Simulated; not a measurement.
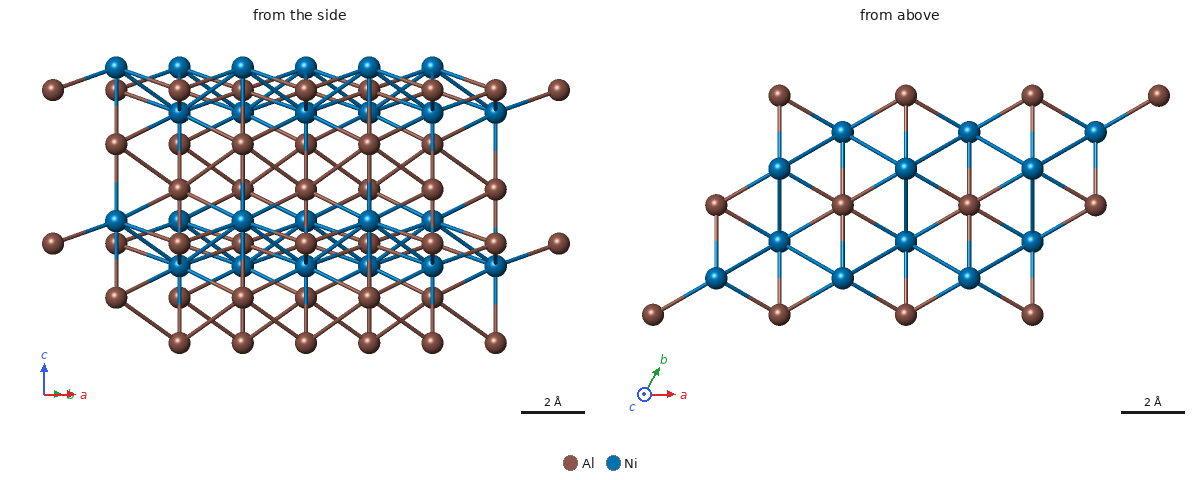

A ball-and-stick picture of a periodic slab, seen from the side and from above. The surface normal points up in side views; the vacuum is left out. 3×2 cells are drawn in the plane, with atoms at the edges repeated.

The cell holds 6 Al, 4 Ni.

What do the upper and lower surfaces expose?

Answer. The top face ends in Ni, the bottom face in Al. The faces differ, so the slab can carry a dipole.

What is its extent along the surface normal?

Answer. About 9 Å from the lowest to the highest atom.

What is the order of the atomic planes, starting from the top?

Answer. Ten planes: Ni / Al / Ni / Al / Al / Ni / Al / Ni / Al / Al.

It goes back to a structure listed in the Materials Project. The crystal was then opened or pressed together across a cut. It was run through an electronic-structure code as a DFT input.

At this level of theory the run's own cell isn't at rest (forces up to 1.0 eV/Å), so its distances can differ from those at equilibrium, the more so the softer the solid.

The PBE single point behind this (10 atoms in its input) needed 84 s on 2 threads of Arm Neoverse V1, with a peak memory of 0.98 GiB. Launch command: `dft run input.yaml --threads 2 --pin off --max-ram 5120MiB --backend cpu --events-out ev --progress --plain --runs-dir out`. The host was shared, and the program was a development build.
